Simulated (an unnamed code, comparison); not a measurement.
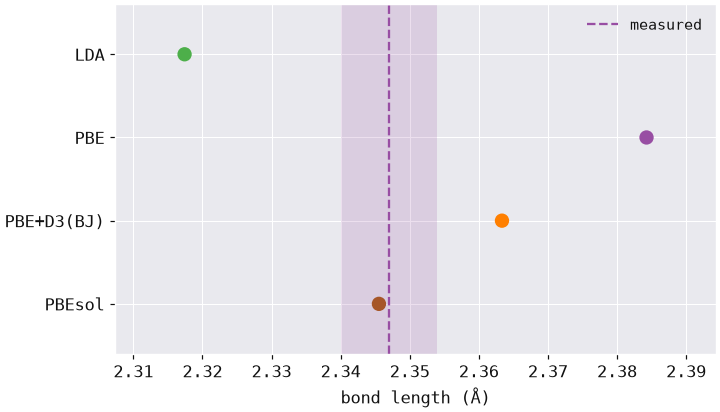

Caption: Distance Cd–O by several levels of theory beside the measured value for CdO (rock salt), space group Fm-3m (No. 225). The band shows the stated uncertainty of the measurement.

The measurement: Cd K-edge EXAFS; solid-state reaction powder diluted in BN.

Settings: LDA: 420 eV, k mesh 16×16×16, own relaxed cell; PBE: 420 eV, k mesh 16×16×16, own relaxed cell; PBE+D3(BJ): 420 eV, k mesh 16×16×16, own relaxed cell; PBEsol: 420 eV, k mesh 16×16×16, own relaxed cell.

The measured value is 2.347 ± 0.007 Å. Nearest: PBEsol. From nearest to farthest: PBEsol 2.346 (−0.1 %); PBE+D3(BJ) 2.363 (+0.7 %); LDA 2.317 (−1.3 %); PBE 2.384 (+1.6 %) (values in Å). The measurement lies within the span of the levels.

Calculation (unnamed code): density functional and related methods for the ideal system with static nuclei, beside a published experiment.

- measurement temperature: 300 K

Keep in mind: about the measurement: EXAFS fit distance at ambient temperature, includes thermal motion; third cumulant fitted; about the measurement and the calculation: same first-neighbour distance; EXAFS value at 300 K includes thermal motion, computed one is static; runs made as convergence tests (coarser mesh, lower cutoff, thinner slab) are left out here.

Notes kept with the whole set of runs made for this paper; some concern runs or levels that aren't shown here:
- Warning in the output of PBE, cutoff lowered to 240 eV probe on 6×6×6, PBE, cutoff lowered to 240 eV relax on 16×16×16, PBE, cutoff lowered to 240 eV tightm on 16×16×16: Warning: basis.ecutwfc = 240 eV is below the records' recommended 420 eV, and the density's cutoff is lower with it unless basis.ecutrho_ratio is high enough to keep the records' density cutoff: compare with a run at a higher cutoff
- The levels marked 'coarse k mesh' or 'cutoff lowered' are unconverged on purpose, to show what the saving costs.
- The runs used are flagged as follows: the cutoff lies below the one recommended for the datasets (PBE, cutoff lowered to 240 eV probe on 6×6×6, PBE, cutoff lowered to 240 eV relax on 16×16×16, PBE, cutoff lowered to 240 eV tightm on 16×16×16).
- The levels differ in their occupations: smearing of 0.15 eV for PBE, coarse k mesh, PBE, cutoff lowered to 240 eV, LDA, PBE, PBEsol; smearing of 0.1 eV for PBE+D3(BJ).

Wall times with 2 atoms in the input, where recorded: PBEsol single point, 0.76 s; LDA single point, 0.81 s; PBE single point (2 runs), 0.69 to 0.94 s each; PBEsol cell relaxation (2 runs), 11 to 14 s each; PBE cell relaxation (5 runs), 2.2 to 24 s each; PBE+D3(BJ) cell relaxation, 18 s; LDA cell relaxation (2 runs), 17 to 30 s each. They ran on one thread of AMD EPYC 9R45 (Zen 5) or Arm Neoverse V1 (where recorded). Launch command: `dft run input.yaml --threads 1 --pin off --max-ram 2560MiB --backend cpu --events-out ev --progress --plain --runs-dir out`. The times give a sense of scale, and aren't a controlled comparison. Some hosts were shared, and the unnamed code was a development build.
